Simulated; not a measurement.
**Geometry relaxation of Si14H5 (part 5 of 5)**

Continued. System: Si14H5 (slab, 19 atoms in the cell). Method: DFT PBE, scalar-relativistic, plane waves, PAW; cutoff 420 eV, 4×7×1 k-mesh, Gaussian smearing of 0.05 eV, collinear spins. The structure derives from an entry of the Crystallography Open Database. The run did not end well. The input holds or restrains some coordinates.

Geometry of the input (Å; fractional positions):
```
7.7353  0.0000  0.0000
0.0000  3.8676  0.0000
0.0000  0.0000  28.1648
H  0.5000  0.6854  0.3018
H  0.5000  0.3146  0.3018
H  0.0000  0.3146  0.3018
H  0.0000  0.6854  0.3018
Si 0.5000  0.0000  0.3323
Si 0.0000  0.0000  0.3323
Si 0.7500  0.0000  0.3809
Si 0.2500  0.0000  0.3809
Si 0.7500  0.5000  0.4294
Si 0.2500  0.5000  0.4294
Si -0.0004  0.5000  0.4804
Si 0.5002  0.5000  0.4756
Si 0.0029  0.0000  0.5308
Si 0.4911  0.0000  0.5225
Si 0.2625  0.0000  0.5778
Si 0.7380  0.0000  0.5755
Si 0.3118  0.5000  0.6266
Si 0.5953  0.5000  0.6010
H  -0.0465  0.5000  0.5925
```

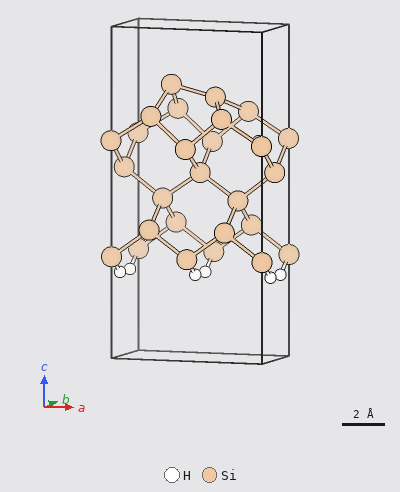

**Figure 1.** The geometry at step 11 of the log (ball-and-stick view of the cell of the calculation, with the vacuum cut short, seen slightly off an axis).

Trajectory as extended XYZ, continued
```
19
Lattice="7.7353 0.0000 0.0000 0.0000 3.8676 0.0000 0.0000 0.0000 28.1648" Properties=species:S:1:pos:R:3:forces:R:3 step=9 energy=-8975.65799
H     3.8676    2.6511    8.5000   -0.0002   0.3899  -0.1037
H     3.8676    1.2166    8.5000   -0.0002  -0.3899  -0.1037
H     0.0000    1.2166    8.5000   -0.0046  -0.4251  -0.1067
H     0.0000    2.6511    8.5000   -0.0046   0.4251  -0.1067
Si    3.8676    0.0000    9.3603   -0.0051   0.0000   0.4527
Si    0.0000    0.0000    9.3603    0.0188   0.0000   0.3267
Si    5.8015    0.0000   10.7277    0.1826   0.0000  -0.0783
Si    1.9338    0.0000   10.7277   -0.2110   0.0000  -0.1015
Si    5.8015    1.9338   12.0952    0.2008   0.0000   0.0439
Si    1.9338    1.9338   12.0952   -0.1140   0.0000  -0.1750
Si   -0.0199    1.9338   13.5455   -0.1004   0.0000   0.1008
Si    3.8677    1.9338   13.4060   -0.0498   0.0000   0.0016
Si   -0.0855    0.0000   15.0291   -0.0180   0.0000   0.0322
Si    3.7533    0.0000   14.7287    0.0146   0.0000   0.0391
Si    1.9773    0.0000   16.2925   -0.0367   0.0000   0.0395
Si    5.5998    0.0000   16.2974   -0.0588   0.0000   0.0174
Si    2.2823    1.9338   17.7036   -0.0881   0.0000  -0.0934
Si    4.5039    1.9338   17.0957    0.2211   0.0000  -0.0528
H    -0.9285    1.9338   15.2858    0.0536   0.0000  -0.1324
19
Lattice="7.7353 0.0000 0.0000 0.0000 3.8676 0.0000 0.0000 0.0000 28.1648" Properties=species:S:1:pos:R:3:forces:R:3 step=10 energy=-8975.68602
H     3.8676    2.6511    8.5000   -0.0046   0.3842  -0.1068
H     3.8676    1.2166    8.5000   -0.0046  -0.3842  -0.1068
H     0.0000    1.2166    8.5000   -0.0046  -0.4252  -0.1084
H     0.0000    2.6511    8.5000   -0.0046   0.4252  -0.1084
Si    3.8676    0.0000    9.3603    0.0123   0.0000   0.4643
Si    0.0000    0.0000    9.3603    0.0192   0.0000   0.3195
Si    5.8015    0.0000   10.7277    0.2008   0.0000  -0.0669
Si    1.9338    0.0000   10.7277   -0.2794   0.0000  -0.0878
Si    5.8015    1.9338   12.0952    0.1106   0.0000   0.0606
Si    1.9338    1.9338   12.0952   -0.1101   0.0000  -0.1236
Si   -0.0376    1.9338   13.5661   -0.0546   0.0000  -0.0745
Si    3.8619    1.9338   13.4069   -0.0085   0.0000   0.0113
Si   -0.0937    0.0000   15.0445    0.0652   0.0000  -0.0291
Si    3.7494    0.0000   14.7284    0.0078   0.0000   0.0111
Si    1.9761    0.0000   16.2864   -0.0432   0.0000  -0.0106
Si    5.5845    0.0000   16.2923   -0.0313   0.0000   0.0245
Si    2.2926    1.9338   17.6800    0.0109   0.0000  -0.0430
Si    4.5422    1.9338   17.1236    0.1131   0.0000  -0.0422
H    -0.8835    1.9338   15.0960    0.0057   0.0000   0.0172
19
Lattice="7.7353 0.0000 0.0000 0.0000 3.8676 0.0000 0.0000 0.0000 28.1648" Properties=species:S:1:pos:R:3:forces:R:3 step=11 energy=-8975.69311
H     3.8676    2.6511    8.5000   -0.0060   0.3851  -0.1050
H     3.8676    1.2166    8.5000   -0.0060  -0.3851  -0.1050
H     0.0000    1.2166    8.5000   -0.0009  -0.4252  -0.1093
H     0.0000    2.6511    8.5000   -0.0009   0.4252  -0.1093
Si    3.8676    0.0000    9.3603    0.0222   0.0000   0.4586
Si    0.0000    0.0000    9.3603    0.0102   0.0000   0.3160
Si    5.8015    0.0000   10.7277    0.2198   0.0000  -0.0807
Si    1.9338    0.0000   10.7277   -0.2871   0.0000  -0.0937
Si    5.8015    1.9338   12.0952    0.0324   0.0000  -0.0839
Si    1.9338    1.9338   12.0952   -0.0658   0.0000  -0.1560
Si   -0.0401    1.9338   13.5415    0.0406   0.0000   0.0133
Si    3.8647    1.9338   13.4032    0.0201   0.0000   0.0047
Si   -0.0273    0.0000   15.0085   -0.0272   0.0000  -0.0007
Si    3.7917    0.0000   14.7191   -0.0008   0.0000   0.0348
Si    2.0218    0.0000   16.2684    0.0386   0.0000   0.0460
Si    5.6497    0.0000   16.2522    0.0178   0.0000   0.0083
Si    2.3835    1.9338   17.6465   -0.0086   0.0000  -0.0346
Si    4.6435    1.9338   17.1037   -0.0129   0.0000  -0.0389
H    -0.8713    1.9338   15.0417    0.0144   0.0000   0.0355
19
Lattice="7.7353 0.0000 0.0000 0.0000 3.8676 0.0000 0.0000 0.0000 28.1648" Properties=species:S:1:pos:R:3:forces:R:3 step=12 energy=-8975.69380
H     3.8676    2.6511    8.5000   -0.0035   0.3846  -0.1055
H     3.8676    1.2166    8.5000   -0.0035  -0.3846  -0.1055
H     0.0000    1.2166    8.5000   -0.0015  -0.4251  -0.1093
H     0.0000    2.6511    8.5000   -0.0015   0.4251  -0.1093
Si    3.8676    0.0000    9.3603    0.0132   0.0000   0.4600
Si    0.0000    0.0000    9.3603    0.0124   0.0000   0.3171
Si    5.8015    0.0000   10.7277    0.2237   0.0000  -0.0760
Si    1.9338    0.0000   10.7277   -0.2745   0.0000  -0.0939
Si    5.8015    1.9338   12.0952    0.0763   0.0000  -0.0304
Si    1.9338    1.9338   12.0952   -0.0311   0.0000  -0.1348
Si   -0.0326    1.9338   13.5446   -0.0017   0.0000   0.0205
Si    3.8675    1.9338   13.4071   -0.0112   0.0000  -0.0129
Si   -0.0094    0.0000   15.0097   -0.0319   0.0000  -0.0183
Si    3.8027    0.0000   14.7265   -0.0033   0.0000  -0.0309
Si    2.0366    0.0000   16.2776   -0.0233   0.0000  -0.0279
Si    5.6698    0.0000   16.2489    0.0020   0.0000   0.0300
Si    2.3918    1.9338   17.6462    0.0338   0.0000   0.0197
Si    4.6455    1.9338   17.0760    0.0007   0.0000   0.0375
H    -0.8451    1.9338   15.0750    0.0250   0.0000  -0.0301
19
Lattice="7.7353 0.0000 0.0000 0.0000 3.8676 0.0000 0.0000 0.0000 28.1648" Properties=species:S:1:pos:R:3:forces:R:3 step=13 energy=-8975.69432
H     3.8676    2.6511    8.5000   -0.0059   0.3852  -0.1042
H     3.8676    1.2166    8.5000   -0.0059  -0.3852  -0.1042
H     0.0000    1.2166    8.5000    0.0022  -0.4253  -0.1098
H     0.0000    2.6511    8.5000    0.0022   0.4253  -0.1098
Si    3.8676    0.0000    9.3603    0.0225   0.0000   0.4592
Si    0.0000    0.0000    9.3603    0.0023   0.0000   0.3160
Si    5.8015    0.0000   10.7277    0.2359   0.0000  -0.0755
Si    1.9338    0.0000   10.7277   -0.2840   0.0000  -0.0944
Si    5.8015    1.9338   12.0952    0.0694   0.0000  -0.0398
Si    1.9338    1.9338   12.0952   -0.0530   0.0000  -0.1569
Si   -0.0293    1.9338   13.5410   -0.0626   0.0000  -0.0097
Si    3.8634    1.9338   13.4018    0.0838   0.0000   0.0673
Si   -0.0276    0.0000   15.0096   -0.0111   0.0000   0.0416
Si    3.8125    0.0000   14.7259   -0.0405   0.0000  -0.0098
Si    2.0304    0.0000   16.2604    0.0189   0.0000   0.0496
Si    5.6621    0.0000   16.2727    0.0082   0.0000  -0.0464
Si    2.3895    1.9338   17.6369   -0.0388   0.0000  -0.0309
Si    4.6489    1.9338   17.1111    0.0162   0.0000  -0.0308
H    -0.8108    1.9338   15.0826    0.0403   0.0000  -0.0115
```

What the run reported

| quantity | value |
| --- | --- |
| outcome | stopped at the time limit |
| wall time | 36 min (CPU time 70 min) |
| peak memory | 1.6 GiB |

What went wrong

The run was cut off by its time limit, so the output is incomplete. Warnings of the run: some starting moments were not kept.

Hardware: 2 threads of Intel Xeon Platinum 8259CL (Skylake/Cascade Lake). The host was shared with other jobs. The program was a development build.
